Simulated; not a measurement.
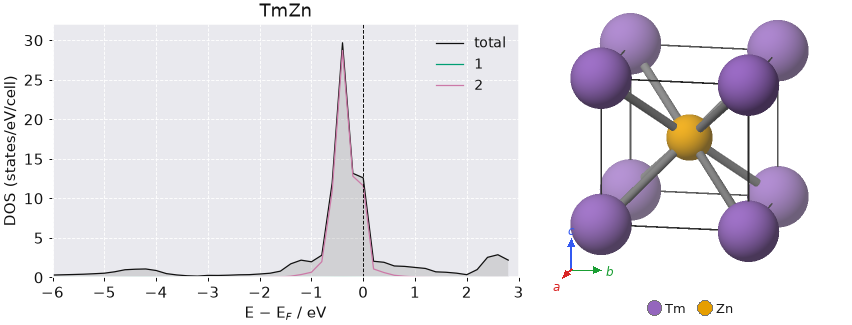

Density of states, beside the structure. Energies are counted from the Fermi level. The partial curves are projected on atomic shells.

The material is TmZn, space group Pm-3m (No. 221), 2 atoms in the cell; a = 3.49 Å, b = 3.49 Å, c = 3.49 Å, α = 90.00°, β = 90.00°, γ = 90.00°.

Method: DFT, r2SCAN, all-electron LAPW, scalar-relativistic, no spin polarisation, 9×9×9 k mesh.

**The numbered curves are projections. Which is which? The candidates: Tm 4f, Zn 3d.**

1 is Zn 3d; 2 is Tm 4f.

**Metal or insulator, and how many states lie at the Fermi level?**

It is a metal. The density of states at the Fermi level isn't well fixed here: it changes fast, and within 0.3 eV it runs from 2 to 21 per eV and cell.

The open f shell carries no moment in this run, so this isn't likely the ground state. Spin-orbit coupling is left out, which matters for Tm.

The run behind this (2 atoms in its input) took 22 s of wall time on one thread (processor not recorded). The program was a development build.
